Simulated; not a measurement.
ScF$_{3}$

Input

```
crystal:
  lattice:
    - [2.7620699671, 1.594681839, 2.2549523435]
    - [-2.7620699671, 1.594681839, 2.2549523435]
    - [0.0, -3.189363678, 2.2549523434]
  atoms:
    - { symbol: Sc, position: [0.0, 0.0, 0.0] }
    - { symbol: F, position: [0.5, 0.0002917137, 0.9997082863] }
    - { symbol: F, position: [0.9997082863, 0.5, 0.0002917137] }
    - { symbol: F, position: [0.0002917137, 0.9997082863, 0.5] }
basis:
  ecutwfc: 500
kpoints:
  mp_grid: { grid: [6, 6, 6] }
hamiltonian:
  xc: r2scan
scf:
  occupations: { method: gaussian, width: 0.02 }
output:
  forces: true
  stress: true
  eigenvalues: true
  write_density: true
  write_potential: true
  elf: true
  volumetric_format: npy
relax:
  adjacent_minimum: "off"
  f_tol: 0.01
  max_steps: 30
  cell: { stress_tol: 0.1, fix: [volume] }
```

Run with:

```sh
dft run input.yaml --threads 1 --pin off --max-ram 2560MiB --backend cpu --events-out ev --progress --plain --runs-dir out
```

Below, planes, directions and counts refer to the conventional cell (a = 3.91 Å, b = 3.91 Å, c = 3.91 Å, α = 90.00°, β = 90.00°, γ = 90.00°).

Space group Pm-3m; changed on purpose from its base cell (volume × 0.91, shape and atoms relaxed); computed pressure about 11 GPa in this cell.

All numbers below come from DFT r2SCAN, scalar-relativistic, plane waves, PAW.

Q: Predict the valence pseudo-density and electron localisation function between the atoms.

A: Sc–F (1.95 Å): ρ is about 0.63 e/Å³ halfway; the ELF peaks at about 0.80 in the valence shell of F, 0.6 Å from its nucleus, and drops to about 0.10 between the two atoms; no shared electron pair shows on this line.

Q: Does the calculation make it a metal, or give it a gap?

A: It is gapped, with a Kohn–Sham gap of 7.5 eV on the k-point mesh (the band edges may lie off the mesh, which would make the gap smaller).

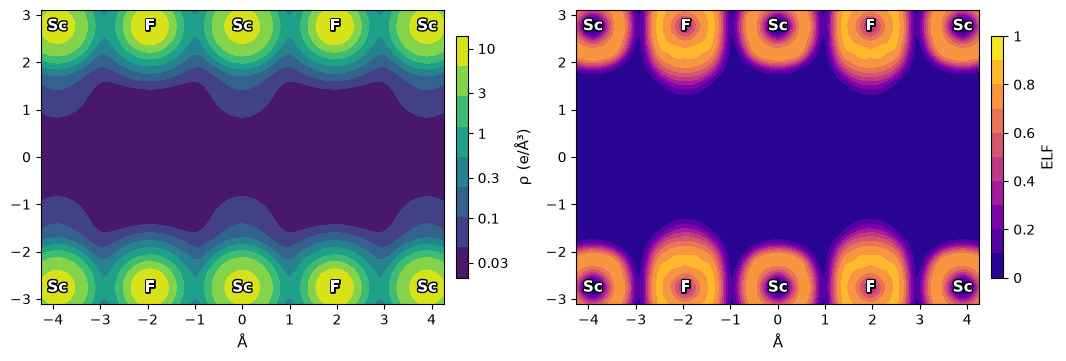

Computed valence pseudo-density and electron localisation function on the (11̄0) plane of the conventional cell, in this order. 

The r2SCAN fixed-volume relaxation behind this (4 atoms in its input) took 25 s (wall time) on one thread of Arm Neoverse V1, with a peak memory of 0.47 GiB. The host was shared, and the program was a development build.
